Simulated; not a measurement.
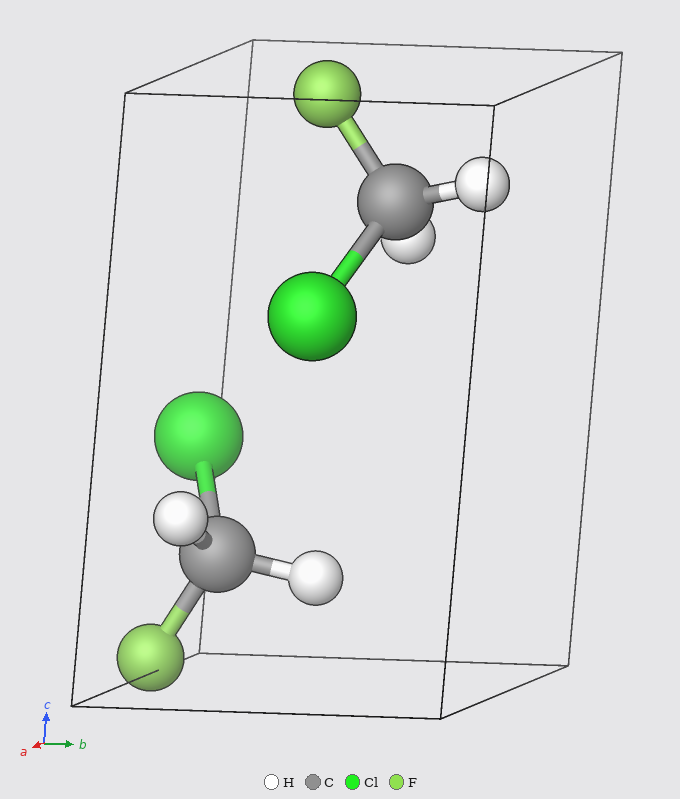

A ball-and-stick rendering, viewed slightly off an axis. One conventional unit cell is outlined, and atoms on its boundary appear in each equivalent place. Finite groups of bonded atoms are drawn whole.

Pairs joined by sticks: C–Cl up to 2.06 Å, C–F up to 1.54 Å, C–H up to 1.37 Å (cut-off distances).

> Formula?

H2CClF. The cell holds 4 H, 2 C, 2 Cl, 2 F, counting shared atoms by their share.

> What space-group symmetry does the structure have?

P2_1 (No. 4), with H on 2a, H on 2a, C on 2a, Cl on 2a and F on 2a.

> What is H bonded to?

Each H has one C.

> In how many dimensions do the bonds extend?

The bonds build separate H2CClF groups.

The model was built from a measured structure from the Crystallography Open Database. The atoms were relaxed in a fixed cell with DFT, PBE, plane-wave PAW, scalar-relativistic.

Run time: the run behind this (10 atoms in its input) needed 2.8 min on one thread of Arm Neoverse V2, with a peak memory of 0.59 GiB. The host was shared with other jobs. The program was a development build.
